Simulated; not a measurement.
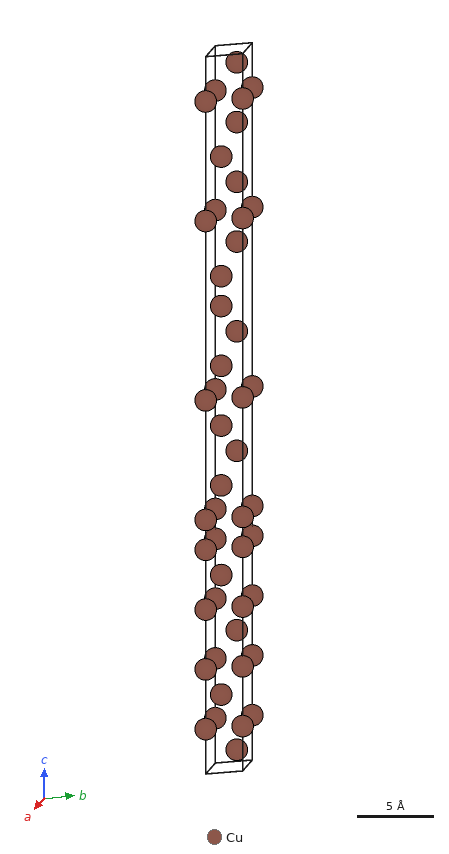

Spheres-only representation of a periodic structure, projected from a general direction. Lines trace the edges of the conventional unit cell.

Cu, space group R3m (No. 160), a = 2.53 Å, b = 2.53 Å, c = 49.58 Å, α = 90.00°, β = 90.00°, γ = 120.00°.

Level of theory: DFT r2SCAN, scalar-relativistic, plane waves, PAW. Settings were plane waves to 500 eV, k-points about 0.14 Å⁻¹ apart, Gaussian smearing of 0.15 eV, no spin polarisation.

What is the band gap, if any?

No gap: in this calculation bands cross the Fermi level.

Would the cell expand or shrink if it could?

The computed pressure is 3.0 GPa (compressed: it would expand). The stress isn't hydrostatic: its largest component is 11.2 GPa in size.

The structure comes from a structure listed in the Materials Project. The cell was then strained or its atoms displaced on purpose. The program was used for an electronic-structure calculation on it.

At this level of theory the run's own cell isn't at rest (forces up to 2.8 eV/Å), so its distances can differ from those at equilibrium, the more so the softer the solid.

The r2SCAN single point behind this (8 atoms in its input) took 2 min (wall time) on 2 threads of AMD EPYC 9R45 (Zen 5), with a peak memory of 2.6 GiB. The command was `dft run input.yaml --threads 2 --pin off --max-ram 5120MiB --backend cpu --events-out ev --progress --plain --runs-dir out`. The host was shared, and the program was a development build.
